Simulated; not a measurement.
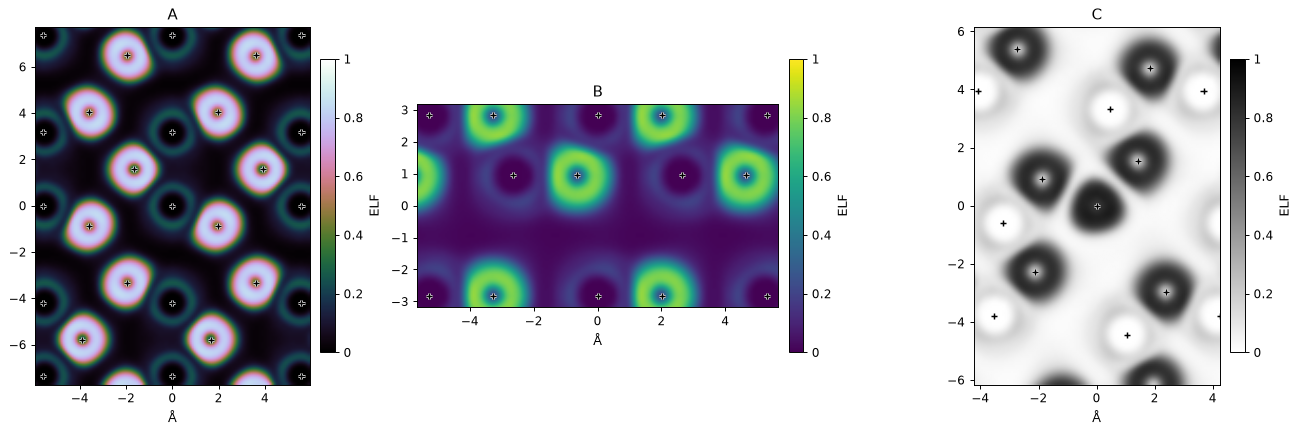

The ELF of 3 systems, each on a plane through atoms (crosses mark nuclei in the plane).

The calculation used DFT PBE, scalar-relativistic, plane waves, PAW.

System 1: In$_{2}$O$_{3}$, the (100) plane of the conventional cell. Space group R-3c; a structure from a database of computed crystals, not necessarily the ambient phase.

```cif
data_structure
_symmetry_space_group_name_H-M 'P 1'
_symmetry_Int_Tables_number 1
_cell_length_a 5.5752
_cell_length_b 5.5752
_cell_length_c 14.7571
_cell_angle_alpha 90.000
_cell_angle_beta 90.000
_cell_angle_gamma 120.000
_cell_volume 397.24
loop_
_atom_site_label
_atom_site_type_symbol
_atom_site_fract_x
_atom_site_fract_y
_atom_site_fract_z
_atom_site_occupancy
In1 In 0.00000 0.00000 0.14280 1
In2 In 0.66667 0.33333 0.47613 1
In3 In 0.33333 0.66667 0.80946 1
In4 In 0.33333 0.66667 0.02387 1
In5 In 0.00000 0.00000 0.35720 1
In6 In 0.66667 0.33333 0.69054 1
In7 In 0.66667 0.33333 0.19054 1
In8 In 0.33333 0.66667 0.52387 1
In9 In 0.00000 0.00000 0.85720 1
In10 In 0.33333 0.66667 0.30946 1
In11 In 0.00000 0.00000 0.64280 1
In12 In 0.66667 0.33333 0.97613 1
O1 O 0.29657 0.29657 0.25000 1
O2 O 0.96323 0.62990 0.58333 1
O3 O 0.62990 0.96323 0.91667 1
O4 O 0.00000 0.70343 0.25000 1
O5 O 0.66667 0.03677 0.58333 1
O6 O 0.33333 0.37010 0.91667 1
O7 O 0.70343 0.00000 0.25000 1
O8 O 0.37010 0.33333 0.58333 1
O9 O 0.03677 0.66667 0.91667 1
O10 O 0.37010 0.03677 0.08333 1
O11 O 0.03677 0.37010 0.41667 1
O12 O 0.70343 0.70343 0.75000 1
O13 O 0.96323 0.33333 0.08333 1
O14 O 0.62990 0.66667 0.41667 1
O15 O 0.29657 0.00000 0.75000 1
O16 O 0.66667 0.62990 0.08333 1
O17 O 0.33333 0.96323 0.41667 1
O18 O 0.00000 0.29657 0.75000 1
```

System 2: LuZn$_{17}$O$_{18}$ (cell with a defect), the (101̄) plane of the calculation cell. Spin-polarised.

```
CELL_PARAMETERS angstrom
0.00000 5.68007 5.29318
-4.91908 -2.84003 5.29318
4.91908 -2.84003 5.29318
ATOMIC_POSITIONS crystal
Lu 0.27356 0.60689 0.60689
Zn 0.61756 0.61162 0.27261
Zn 0.27829 0.27261 0.95089
Zn 0.27829 0.95089 0.27261
Zn 0.61756 0.27261 0.61162
Zn 0.93927 0.61162 0.95089
Zn 0.94744 0.28077 0.28077
Zn 0.61350 0.94684 0.94684
Zn 0.93927 0.95089 0.61162
Zn 0.22089 0.55422 0.21160
Zn 0.55953 0.55410 0.89286
Zn 0.22089 0.21160 0.55422
Zn 0.22076 0.89286 0.89286
Zn 0.55854 0.22328 0.22328
Zn 0.87827 0.55422 0.55422
Zn 0.88995 0.22328 0.89187
Zn 0.55953 0.89286 0.55410
Zn 0.88995 0.89187 0.22328
O 0.40616 0.73949 0.73949
O 0.73595 0.73961 0.40258
O 0.40628 0.40258 0.06928
O 0.40628 0.06928 0.40258
O 0.73595 0.40258 0.73961
O 0.06924 0.73961 0.06928
O 0.07644 0.40978 0.40978
O 0.73885 0.07219 0.07219
O 0.06924 0.06928 0.73961
O 0.35208 0.68542 0.33322
O 0.68071 0.68442 0.01404
O 0.35208 0.33322 0.68542
O 0.35109 0.01404 0.01404
O 0.68382 0.35035 0.35035
O 0.99989 0.68542 0.68542
O 0.01702 0.35035 0.01715
O 0.68071 0.01404 0.68442
O 0.01702 0.01715 0.35035
```

System 3: ZnO, the (110) plane of the conventional cell. Space group P6₃mc; a structure from a database of computed crystals, not necessarily the ambient phase.

```
Zn O
1.0
     3.27939    0.00000    0.00000
    -1.63969    2.84003    0.00000
     0.00000    0.00000    5.29318
Zn O
2 2
Direct
  0.66667 0.33333 0.50060
  0.33333 0.66667 0.00060
  0.66667 0.33333 0.87971
  0.33333 0.66667 0.37971
```

Match each panel to its system.

Panel A is system 1, In$_{2}$O$_{3}$: the plane holds In and O. In–O (2.16 Å): the ELF peaks at about 0.80 in the valence shell of O, 0.6 Å from its nucleus, and is about 0.15 at the midpoint; no shared electron pair shows on this line. Panel B is system 3, ZnO: the plane holds Zn and O. Zn–O (2.00 Å): the ELF peaks at about 0.85 in the valence shell of O, 0.6 Å from its nucleus, and is about 0.25 at the midpoint: no localised pair shows between them. Panel C is system 2, LuZn$_{17}$O$_{18}$: the plane holds Lu, Zn and O. Zn–O (1.99 Å): the ELF peaks at about 0.85 in the valence shell of O, 0.6 Å from its nucleus, and is about 0.25 at the midpoint; no localised pair shows between them.

Wall time of the runs: PBE cell relaxation (2 runs, 4 to 10 atoms), 7.5 to 18 s each; PBE relaxation (36 atoms), 93 s. They ran on 8 threads of Arm Neoverse V1. Launch command: `dft run input.yaml --threads 8 --pin off --max-ram 16384MiB --backend cpu --events-out ev --progress --plain --runs-dir out`. Each time covers all that its run computed. The hosts were shared, and the program was a development build.
